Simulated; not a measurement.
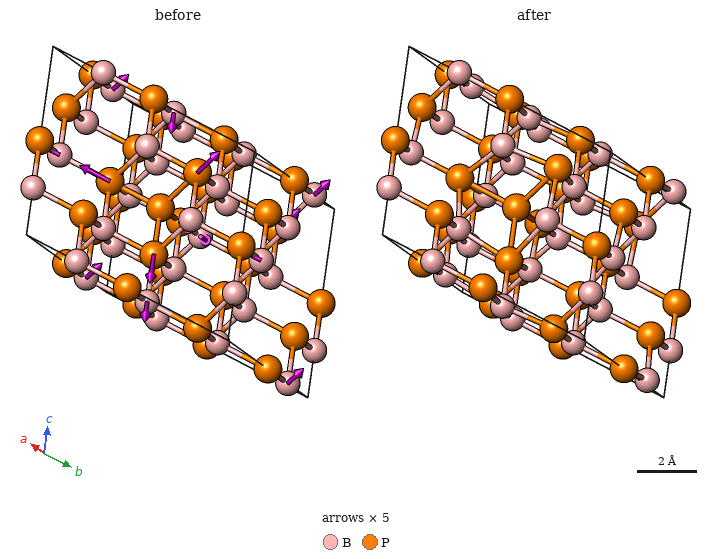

The structure of a defect cell of composition B₁₆P₁₇ before (left) and after (right) a relaxation, at one scale. The purple arrows give the displacements, 5 times their true length.

A ball-and-stick model of the cell of the calculation (origin shifted), seen from a free direction.

Case: P interstitial, charge +0, atoms relaxed at the host's cell.

Theory: DFT PBE, scalar-relativistic, plane waves, PAW.

The input:
```yaml
crystal:
  lattice:
    - [-4.5481927936, 4.5481927936, -4.5481927936]
    - [4.5481927936, -4.5481927936, -4.5481927936]
    - [-4.5481927936, -4.5481927936, 4.5481927936]
  atoms:
    - { symbol: B, position: [0.0, 0.25, 0.75] }
    - { symbol: B, position: [0.75, 0.25, 1.0] }
    - { symbol: B, position: [0.5, 0.25, 0.25], spin: 0.091 }
    - { symbol: B, position: [0.25, 0.0, 0.75] }
    - { symbol: B, position: [0.25, 0.25, 0.5], spin: 0.091 }
    - { symbol: B, position: [1.0, 1.0, 1.0] }
    - { symbol: B, position: [0.75, 0.0, 0.25] }
    - { symbol: B, position: [0.5, 0.75, 0.75], spin: 0.091 }
    - { symbol: B, position: [0.5, 0.0, 0.5] }
    - { symbol: B, position: [0.25, 0.75, 1.0] }
    - { symbol: B, position: [0.0, 0.75, 0.25] }
    - { symbol: B, position: [0.75, 0.5, 0.75], spin: 0.091 }
    - { symbol: B, position: [0.75, 0.75, 0.5], spin: 0.091 }
    - { symbol: B, position: [0.5, 0.5, 1.0] }
    - { symbol: B, position: [0.25, 0.5, 0.25], spin: 0.091 }
    - { symbol: B, position: [0.0, 0.5, 0.5] }
    - { symbol: P, position: [0.0, 0.5, 0.75] }
    - { symbol: P, position: [0.75, 0.5, 0.0] }
    - { symbol: P, position: [0.5, 0.5, 0.25], spin: 0.091 }
    - { symbol: P, position: [0.25, 0.25, 0.75] }
    - { symbol: P, position: [0.25, 0.5, 0.5], spin: 0.091 }
    - { symbol: P, position: [0.0, 0.25, 0.0] }
    - { symbol: P, position: [0.75, 0.25, 0.25] }
    - { symbol: P, position: [0.5, 0.0, 0.75] }
    - { symbol: P, position: [0.5, 0.25, 0.5], spin: 0.091 }
    - { symbol: P, position: [0.25, 0.0, 0.0] }
    - { symbol: P, position: [0.0, 0.0, 0.25] }
    - { symbol: P, position: [0.75, 0.75, 0.75], spin: 0.091 }
    - { symbol: P, position: [0.75, 0.0, 0.5] }
    - { symbol: P, position: [0.5, 0.75, 0.0] }
    - { symbol: P, position: [0.25, 0.75, 0.25] }
    - { symbol: P, position: [0.0, 0.75, 0.5] }
    - { symbol: P, position: [0.5, 0.5, 0.5], spin: 0.091 }
  host:
    lattice:
      - [0.0, 2.2740963968, 2.2740963968]
      - [2.2740963968, 0.0, 2.2740963968]
      - [2.2740963968, 2.2740963968, 0.0]
    atoms:
      - { symbol: B, position: [0.0, 0.0, 0.0] }
      - { symbol: P, position: [0.25, 0.25, 0.25] }
basis:
  ecutwfc: 420
  xc_grid: 2
kpoints:
  mp_grid: { grid: [2, 2, 2], shift: [0.0, 0.0, 0.0] }
hamiltonian:
  xc: pbe
scf:
  occupations: { method: gaussian, width: 0.01 }
output:
  forces: true
  stress: false
  eigenvalues: true
  populations: true
  charged_corrections:
    defect_position: [0.5, 0.5, 0.5]
    epsilon: [[9.2563, 0.0, 0.0], [0.0, 9.2563, 0.0], [0.0, 0.0, 9.2563]]
magnetization:
  spin_polarized: true
relax:
  adjacent_minimum: "off"
  f_tol: 0.025
  max_steps: 45
```

Run as
```bash
dft run input.yaml --threads 4 --pin off --max-ram 8192MiB --backend cpu --events-out ev --progress --plain --runs-dir out
```

**Describe what moved and what it gained.**

The largest moves, 0.24 Å, are those of P19, P21, P25 and P28. P25 goes along −b. Largest moves by element: P 0.24 Å, B 0.17 Å. The cell stays as it was. Among the contacts that change: P19–P33 1.969 → 2.214 Å, B12–P25 1.969 → 2.077 Å, B14–P19 1.969 → 1.900 Å, B14–P18 1.969 → 1.932 Å. Among the angles between lasting bonds that change: P19–B15–P21 109.5° → 121.0°, B5–P21–B8 109.5° → 103.2°, B5–P21–B16 109.5° → 115.2°. After 4 geometry steps the energy has fallen by 2.843 eV per cell of the calculation. Largest force component: 3.3 eV/Å at the start, 0.0025 eV/Å at the end.

Limits of the set-up: the k-point mesh may be coarse for a cell with partly filled bands; the periodic images lie only 7.9 Å apart, so the values are limited by the cell's size.

Time and hardware: the PBE relaxation behind this (33 atoms in its input) needed 28 s (wall time) on 4 threads of Arm Neoverse V1, with a peak memory of 1.1 GiB. The machine was shared, so the time is rough. The program was a development build.
